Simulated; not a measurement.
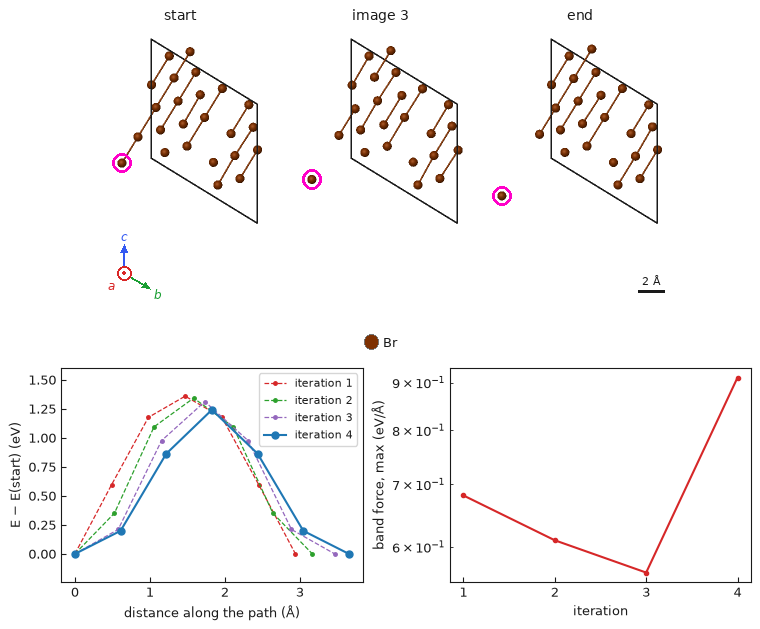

A search for the minimum-energy path of a defect cell of composition Br with a Br vacancy (23 atoms in the cell) by the nudged elastic band. Images are numbered from 0 (start) to 6 (end). The plot follows the band through its iterations. A ball-and-stick model of the reduced simulation cell (origin moved), seen along the a axis. The moving atom is ringed, with any periodic copies. Lengths and directions refer to the drawn axes. Bonds to atoms that aren't drawn are left out.

The calculation used DFT PBE+D3(BJ), scalar-relativistic, plane waves, PAW. Run with plane-wave cutoff 420 eV; k-point mesh 4 × 4 × 4; Gaussian smearing 0.1 eV; 5 movable images; climbing image from the first iteration; force threshold 0.05 eV/Å; iteration limit 60.

### Did the band converge, and can the barrier be trusted?

The result isn't final. The run hit its time limit after 4 iterations, unconverged. The largest component of the band force went from 0.68 to 0.91 eV/Å. The barrier read from it is provisional: over the last two iterations the highest image moved from 1.34 eV to 1.24 eV. The first iteration put the highest image at 1.36 eV. The two ends have the same energy, and the highest point, image 3, lies 1.24 eV above the start.

The PBE+D3(BJ) path search behind this (23 atoms in its input) was stopped at its time limit after 29 min of wall time on 4 threads of Arm Neoverse V1, with a peak memory of 7.7 GiB. The command was `dft run input.yaml --threads 4 --pin off --max-ram 9216MiB --backend cpu --events-out ev --progress --plain --runs-dir out`. The host was shared with other jobs. The program was a development build.
